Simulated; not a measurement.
System: a slab cut from Ge₂Pt (slab content Ge₁₀Pt₅), space group Pnnm (No. 58).

Starting cell:
```
CELL_PARAMETERS angstrom
5.82480 0.00000 0.00000
0.00000 6.27300 0.00000
0.00000 0.00000 2.99810
ATOMIC_POSITIONS crystal
Ge 0.16929 0.62766 0.00000
Ge 0.83071 0.37234 0.00000
Ge 0.33071 0.12766 0.50000
Ge 0.66929 0.87234 0.50000
Pt 0.00000 0.00000 0.00000
Pt 0.50000 0.50000 0.50000
```

Input of one of the runs behind the figure:
```
crystal:
  lattice:
    - [2.9980981605, 0.0, 0.0]
    - [0.0, 5.8248247935, 0.0]
    - [0.0, 0.0, 29.1475943393]
  atoms:
    - { symbol: Ge, position: [0.0, 0.1692850775, 0.257311115] }
    - { symbol: Pt, position: [0.5, 0.5, 0.2847858533] }
    - { symbol: Ge, position: [0.0, 0.8307149225, 0.3122605915] }
    - { symbol: Ge, position: [0.5, 0.3307149225, 0.3649181884] }
    - { symbol: Pt, position: [0.0, 0.0, 0.3923929266] }
    - { symbol: Ge, position: [0.5, 0.6692850775, 0.4198676648] }
    - { symbol: Ge, position: [0.0, 0.1692850775, 0.4725252618] }
    - { symbol: Pt, position: [0.5, 0.5, 0.5] }
    - { symbol: Ge, position: [0.0, 0.8307149225, 0.5274747382] }
    - { symbol: Ge, position: [0.5, 0.3307149225, 0.5801323352] }
    - { symbol: Pt, position: [0.0, 0.0, 0.6076070734] }
    - { symbol: Ge, position: [0.5, 0.6692850775, 0.6350818116] }
    - { symbol: Ge, position: [0.0, 0.1692850775, 0.6877394085] }
    - { symbol: Pt, position: [0.5, 0.5, 0.7152141467] }
    - { symbol: Ge, position: [0.0, 0.8307149225, 0.742688885] }
basis:
  ecutwfc: 420
kpoints:
  mp_grid: { grid: [12, 6, 1] }
hamiltonian:
  xc: pbe
scf:
  occupations: { method: gaussian, width: 0.1 }
output:
  forces: true
  eigenvalues: true
  write_density: true
  write_potential: true
  elf: true
  volumetric_format: npy
relax:
  adjacent_minimum: "off"
  f_tol: 0.02
  max_steps: 60
efield:
  axis: 3
  dipole_correction: true
  ramp_width: 0.04
```

Command:
```bash
dft run input.yaml --threads 8 --pin off --max-ram 15360MiB --backend cpu --events-out ev --progress --plain --runs-dir out
```

Calculation: spacing and rumpling of the atomic planes of a slab cut from the relaxed bulk cell along the Miller plane (conventional indices), bottom to top, after all atoms relax, plane waves with PAW datasets, Γ-centred k mesh. Level: PBE, no spin polarisation.

space group in which the indices count 58; Miller index h 0; Miller index k 1; Miller index l 0; top plane Ge; bottom plane Ge; planes 15; surface cell (1, 1); slab thickness as cut 14.15 Å; vacuum 15 Å; surface area 17.46 Å²; surface a 2.998 Å; surface b 5.825 Å; surface angle 90 °; slab atoms 15; wave cutoff 420 eV; k mesh 12×6×1; occupations Gaussian; smearing width 0.1 eV; boundary dipole corrected.

Describe the result: the spacing change of each pair of planes. The cases: 1–2; 2–3; 3–4; 4–5; 5–6; 6–7; 7–8; 8–9; 9–10; 10–11; 11–12; 12–13; 13–14; 14–15.

The least value, −0.147 Å, is that of 2–3 and 13–14, and the largest, 0.080 Å, that of 3–4 and 12–13. In rising order: 2–3 (−0.147), 13–14 (−0.147), 4–5 (−0.061), 11–12 (−0.061), 6–7 (−0.016), 9–10 (−0.016), 7–8 (−0.013), 8–9 (−0.013), 5–6 (0.033), 10–11 (0.033), 1–2 (0.037), 14–15 (0.037), 3–4 (0.080), 12–13 (0.080), in Å. The spacing to next, in Å, is 0.837 for 1–2, 0.654 for 2–3, 1.615 for 3–4, 0.740 for 4–5, 0.834 for 5–6, 1.519 for 6–7, 0.788 for 7–8, 0.788 for 8–9, 1.519 for 9–10, 0.834 for 10–11, 0.740 for 11–12, 1.615 for 12–13, 0.654 for 13–14 and 0.837 for 14–15. The content of the two planes is Ge and Pt for 1–2, Pt and Ge for 2–3, Ge and Ge for 3–4, Ge and Pt for 4–5, Pt and Ge for 5–6, Ge and Ge for 6–7, Ge and Pt for 7–8, Pt and Ge for 8–9, Ge and Ge for 9–10, Ge and Pt for 10–11, Pt and Ge for 11–12, Ge and Ge for 12–13, Ge and Pt for 13–14 and Pt and Ge for 14–15.

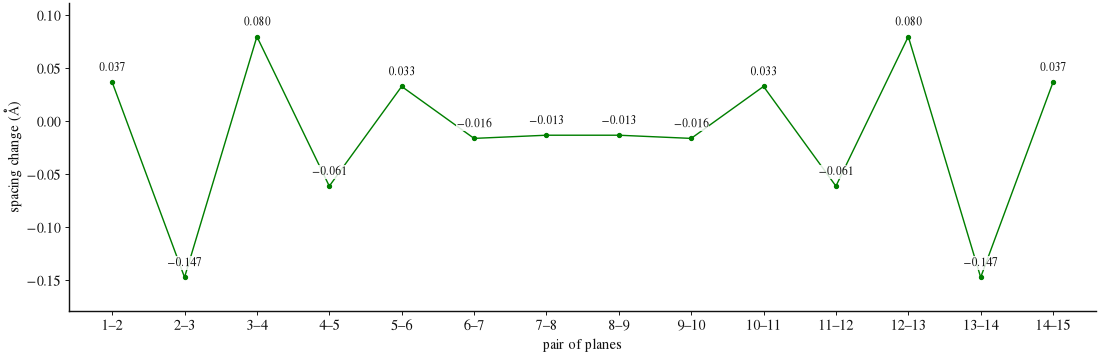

Note: no spin-orbit coupling, which matters for these elements; xc potential rough in thin density.

Wall-clock times: PBE single point (2 runs, 6 to 15 atoms), 4 to 43 s each; PBE cell relaxation (6 atoms), 38 s; PBE relaxation (15 atoms), 2.6 min. They ran on 8 threads of Arm Neoverse V2. The times give a sense of scale, and aren't a controlled comparison. The hosts were shared, and the program was a development build.
